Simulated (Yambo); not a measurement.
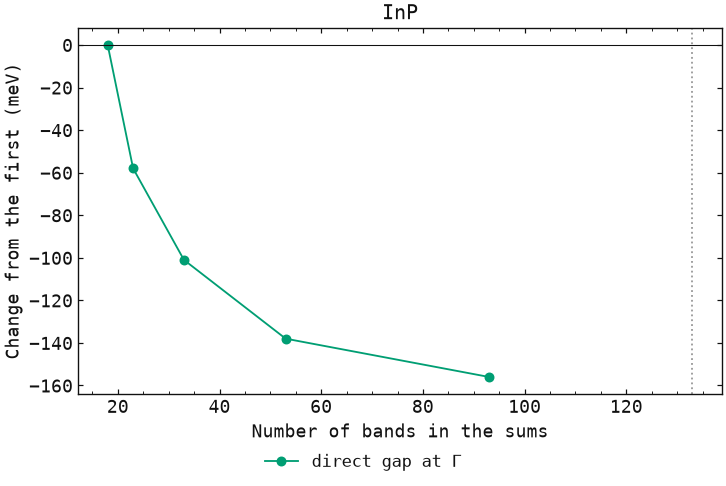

G0W0 gaps of zincblende InP, space group F-43m (No. 216), 2 atoms in the primitive cell (cubic a = 5.861 Å) as the number of bands in the sums is raised, all else fixed. Method: LDA, PseudoDojo 0.4.1 SR LDA stringent, no spin polarisation, no spin-orbit coupling, 4×4×4 k mesh, 1007 eV cutoff, fixed occupations (Yambo).

| number of bands in the sums | direct gap at Γ (eV) |
| --- | --- |
| 18 | 1.555 |
| 23 | 1.497 |
| 33 | 1.454 |
| 53 | 1.417 |
| 93 | 1.399 |

### Estimate the values at 133 (dotted line), and the limit.

Lines in 1/N (N being the number of bands in the sums) through the last three points give 1.388 eV for the direct gap at Γ. The run gives 1.395 eV. The same form through the last three runs, this one included, points to 1.38 eV in the limit of this setting.

The k mesh is coarse (spacing up to 0.46 Å⁻¹), so the values aren't converged. Spin-orbit coupling is left out, which matters for In. A terminator stands in for the bands beyond the sum, which speeds this convergence. The settings that aren't varied aren't converged either.

Run times: 6 timed runs behind this (inputs of 2 atoms) needed 18 s to 3 min of wall time each (median 49 s), on one thread of Arm Neoverse V2. The hosts were shared, so the times are rough. The ground-state runs before Yambo's aren't counted.
